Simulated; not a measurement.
# W2C (010): surface energy and levels

This session takes W2C and sets out to find the bulk's equilibrium cell, then cut the (010) surface, relax it and get its surface energy and levels.

Computed with an electronic-structure code (DFT PBE, scalar-relativistic, plane waves, PAW, unless a step's input says otherwise).

### Step 1. The structure to begin with

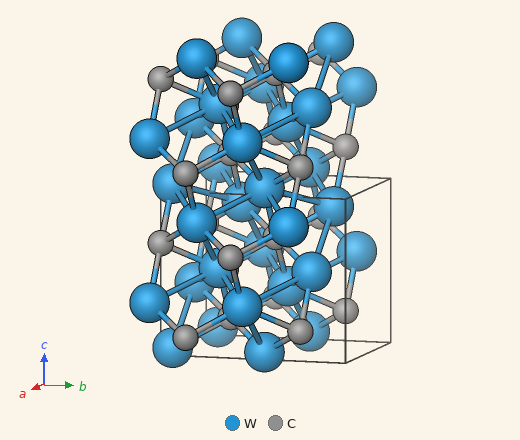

Start, viewed slightly off an axis; tungsten blue, carbon grey. 2×1×2 cells are drawn. Atoms on the faces are drawn again on the opposite ones.

As a file:

```
CELL_PARAMETERS angstrom
4.75632 0.00000 0.00000
0.00000 6.11103 0.00000
0.00000 0.00000 5.23726
ATOMIC_POSITIONS crystal
W 0.24480 0.12358 0.08119
W 0.74481 0.37642 0.91881
W 0.25520 0.37642 0.58119
W 0.75519 0.12358 0.41881
W 0.24480 0.87642 0.58119
W 0.74481 0.62358 0.41881
W 0.25520 0.62358 0.08119
W 0.75519 0.87642 0.91881
C 0.50000 0.12175 0.75000
C 0.00000 0.37825 0.25000
C 0.50000 0.87825 0.25000
C 0.00000 0.62175 0.75000
```

The structure comes from the Materials Project (structure only).

### Step 2. Probe: one point at the start

input.yaml

```yaml
crystal:
  lattice:
    - [4.756322, 0.0, 0.0]
    - [0.0, 6.111034, 0.0]
    - [0.0, 0.0, 5.237265]
  atoms:
    - { symbol: W, position: [0.244805, 0.12358, 0.081187] }
    - { symbol: W, position: [0.744805, 0.37642, 0.918813] }
    - { symbol: W, position: [0.255195, 0.37642, 0.581187] }
    - { symbol: W, position: [0.755195, 0.12358, 0.418813] }
    - { symbol: W, position: [0.244805, 0.87642, 0.581187] }
    - { symbol: W, position: [0.744805, 0.62358, 0.418813] }
    - { symbol: W, position: [0.255195, 0.62358, 0.081187] }
    - { symbol: W, position: [0.755195, 0.87642, 0.918813] }
    - { symbol: C, position: [0.5, 0.12175, 0.75] }
    - { symbol: C, position: [0.0, 0.37825, 0.25] }
    - { symbol: C, position: [0.5, 0.87825, 0.25] }
    - { symbol: C, position: [0.0, 0.62175, 0.75] }
basis:
  ecutwfc: 420
kpoints:
  mp_grid: { grid: [4, 4, 4] }
hamiltonian:
  xc: pbe
scf:
  occupations: { method: gaussian, width: 0.1 }
output:
  forces: true
  stress: true
  eigenvalues: true
```

On the command line:

```
> dft run input.yaml --threads 4 --pin off --max-ram 10240MiB --backend cpu --events-out ev --progress --plain --runs-dir out
```

Standard output, shortened:

```text
[...]
SCF converged after 6 iterations
Free energy (F): -84082.719185 eV
[...]
E sigma→0 (E₀):  -84082.697220 eV
Entropy (-TS):   -0.043931 eV (-3.661 meV/atom)
Fermi energy:    21.268188 eV
[...]
--- Forces (eV/Å), atoms counted from 1 ---
  atom   1  W      0.07072643     0.02985313    -0.05452393
  atom   2  W      0.07072643    -0.02985313     0.05452393
  atom   3  W     -0.07072643    -0.02985313    -0.05452393
  atom   4  W     -0.07072643     0.02985313     0.05452393
  atom   5  W      0.07072643    -0.02985313    -0.05452393
  atom   6  W      0.07072643     0.02985313     0.05452393
  atom   7  W     -0.07072643     0.02985313    -0.05452393
  atom   8  W     -0.07072643    -0.02985313     0.05452393
[...]
--- Stress (GPa, compression-positive) ---
       -2.387476       0.000000       0.000000
        0.000000      -1.815024       0.000000
        0.000000       0.000000      -1.917702
  P = ⅓ Tr σ = -2.0401 GPa (-20.401 kbar)
--- Band table (eV; the first three rows and the last of 27) ---
[...]
```

Wall time 4.3 s (4 threads of Arm Neoverse V1, shared host); peak memory 0.67 GiB.

The probe gives pressure -2.0 GPa, largest force 0.09 eV/Å, gap on this mesh none (metal). The gap decides the next run's mesh: 8×6×8 points.

(Part 1 of 4 ends here.)
